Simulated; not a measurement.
Start from this file.

```xyz
4
Lattice="3.3389 0.0000 0.0000 -1.6694 2.8915 0.0000 0.0000 0.0000 8.7456" Properties=species:S:1:pos:R:3 pbc="T T T"
Nb    1.6694    0.9638    4.3728
In    0.0000    1.9277    0.0000
S     0.0000    1.9277    5.9378
S     0.0000    1.9277    2.8078
```

### Work out the structure from the coordinates.

The material is NbInS2. Its lattice is primitive hexagonal, its space group P-6m2 (No. 187). One cell contains 1 Nb, 1 In, 2 S, 4 atoms in all. Nb sits among six S in a trigonal prismatic arrangement at 2.48 Å. Each In atom has two S in a linear arrangement at 2.81 Å around it. Each S is bonded to three Nb and one In (2.48 Å to Nb, 2.81 Å to In). Not all metal-metal contacts are counted. The bonds build a three-dimensional framework.

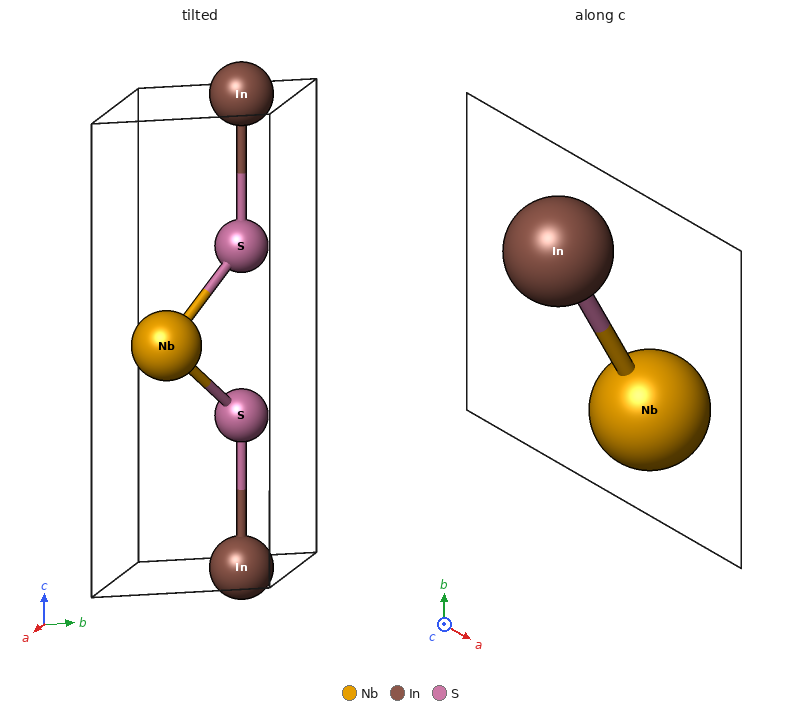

Crystal structure, ball-and-stick style, seen slightly off an axis and along the c axis. The wireframe shows the conventional unit cell.

The structure was taken from a structure listed in the Materials Project. Earlier steps of the study may have refined or changed the cell and positions. It was set up as input for a calculation with the program.

The revPBE single point behind this (4 atoms in its input) was stopped at its time limit after 43 s of wall time on one thread (processor not recorded). The command was `dft run input.yaml --threads 1 --pin off --max-ram 1331MiB --backend cpu --events-out ev --progress --plain --runs-dir out`. The program was a development build.
